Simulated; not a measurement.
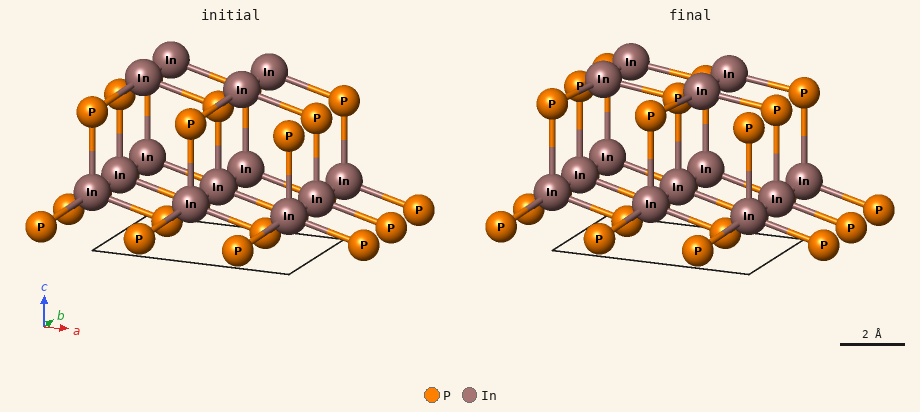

The structure of a slab of composition InP (cut from the F-43m phase) before (left) and after (right) a constrained relaxation, at one scale.

A ball-and-stick model of the cell of the calculation, outlined in the plane, without the vacuum (origin shifted), seen from a free direction.

Case: clean slab, lower planes held. The slab is the (1 1 1) face of InP. 8 atoms are held fixed.

Level of theory: DFT PBE+D3(BJ), scalar-relativistic, plane waves, PAW.

Input
```yaml
crystal:
  lattice:
    - [8.3347933232, 0.0, 0.0]
    - [-4.1673966616, 7.2181427532, 0.0]
    - [0.0, 0.0, 20.253331407]
  atoms:
    - { symbol: P, position: [0.5, 0.0, 0.3949967459] }
    - { symbol: P, position: [0.5, 0.5, 0.3949967459] }
    - { symbol: P, position: [0.0, 0.0, 0.3949967459] }
    - { symbol: P, position: [0.0, 0.5, 0.3949967459] }
    - { symbol: In, position: [0.1666666667, 0.8333333333, 0.4369980476] }
    - { symbol: In, position: [0.1666666667, 0.3333333333, 0.4369980476] }
    - { symbol: In, position: [0.6666666667, 0.8333333333, 0.4369980476] }
    - { symbol: In, position: [0.6666666667, 0.3333333333, 0.4369980476] }
    - { symbol: P, position: [0.6666666667, 0.8333333333, 0.5630019524] }
    - { symbol: P, position: [0.6666666667, 0.3333333333, 0.5630019524] }
    - { symbol: P, position: [0.1666666667, 0.8333333333, 0.5630019524] }
    - { symbol: P, position: [0.1666666667, 0.3333333333, 0.5630019524] }
    - { symbol: In, position: [0.3333333333, 0.6666666667, 0.6050032541] }
    - { symbol: In, position: [0.3333333333, 0.1666666667, 0.6050032541] }
    - { symbol: In, position: [0.8333333333, 0.6666666667, 0.6050032541] }
    - { symbol: In, position: [0.8333333333, 0.1666666667, 0.6050032541] }
basis:
  ecutwfc: 420
kpoints:
  mp_grid: { grid: [2, 2, 1] }
hamiltonian:
  xc: pbe
  dispersion: d3bj
scf:
  occupations: { method: gaussian, width: 0.05 }
output:
  forces: true
  eigenvalues: true
  write_density: true
  write_potential: true
  elf: true
  volumetric_format: npy
relax:
  adjacent_minimum: "off"
  f_tol: 0.03
  max_steps: 70
  constraints: [{ sites: [0, 1, 2, 3, 4, 5, 6, 7] }]
efield:
  axis: 3
  dipole_correction: true
  ramp_width: 0.04
```

Run as
```bash
dft run input.yaml --threads 4 --pin off --max-ram 12288MiB --backend cpu --events-out ev --progress --plain --runs-dir out
```

> Summarise the run.

The energy falls by 0.435 eV per cell of the calculation in 3 geometry steps. Largest force component left free by the constraints: 1.1 eV/Å at the start, 0.019 eV/Å at the end. The largest moves, 0.26 Å, are those of P9, P10, P11 and P12. P9 goes along the normal (+c). By element the largest moves are P 0.26 Å, In 0.06 Å. The lattice vectors keep their values. Near-neighbour distances that change, for instance: In5–P11 2.552 → 2.809 Å, P10–In14 2.552 → 2.465 Å. Bond angles that change, for instance: In8–P10–In14 109.5° → 102.5°, In14–P10–In15 109.5° → 115.4°, P9–In13–P11 109.5° → 115.4°.

Limits of the set-up: the k-point mesh may be coarse for a cell with partly filled bands.

Cost: a run of the PBE+D3(BJ) relaxation behind this (16 atoms in its input) took 24 s (wall time) on 4 threads of Arm Neoverse V1, with a peak memory of 1.6 GiB. The host was shared with other jobs. The program was a development build.
